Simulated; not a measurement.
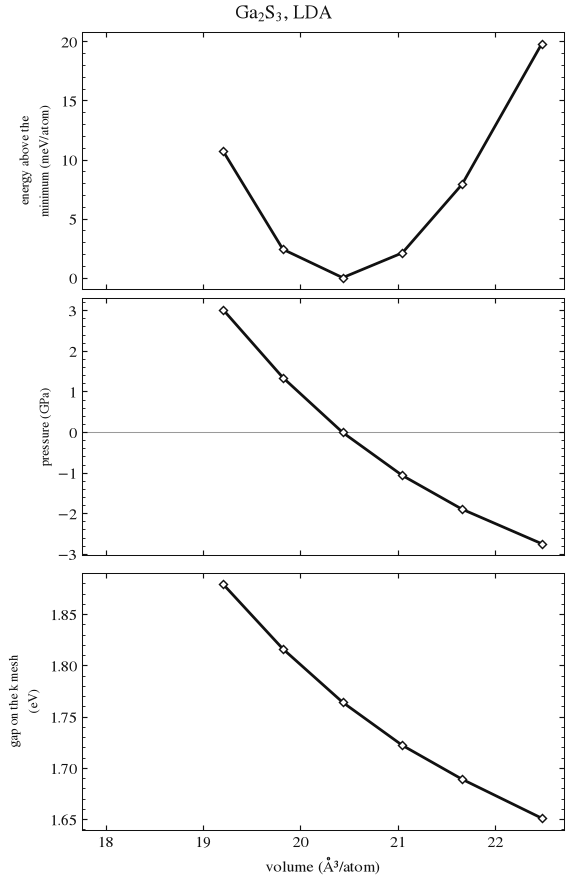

The figure shows the energy above the minimum, pressure and gap on the k mesh against volume for Ga₂S₃, space group Cc (No. 9).

Cell as given: a = 6.306 Å, b = 6.306 Å, c = 6.935 Å, α = 116.54°, β = 116.54°, γ = 59.87°; 10 atoms.

Method: third-order Birch-Murnaghan fit to density functional energies at scaled volumes of the given relaxed cell, shape and atoms relaxed at each volume (as far as symmetry leaves them free); energies count from the fitted minimum; plane waves with PAW datasets, Γ-centred k mesh. Level: LDA, no spin polarisation.

| setting | value |
| --- | --- |
| wave cutoff | 420 eV |
| k mesh | 6×6×6 |
| occupations | Gaussian |
| smearing width | 0.02 eV |

The points at volume 17.982 Å³/atom and 18.595 Å³/atom are left out of the plot. What values does the calculation give there?

```tsv
volume (Å³/atom)	energy above the minimum (meV/atom)	pressure (GPa)	gap on the k mesh (eV)
17.982	50.2	7.60	1.751
18.595	26.0	5.08	1.874
```

Wall-clock times with 10 atoms in the input, where recorded: LDA fixed-volume relaxation (7 runs), 55 s to 1.7 min each on 2 threads of AMD EPYC 9R45 (Zen 5); LDA cell relaxation, 3.3 min on 2 threads of Arm Neoverse V2. Each time covers all that its run computed. The hosts were shared, and the program was a development build.
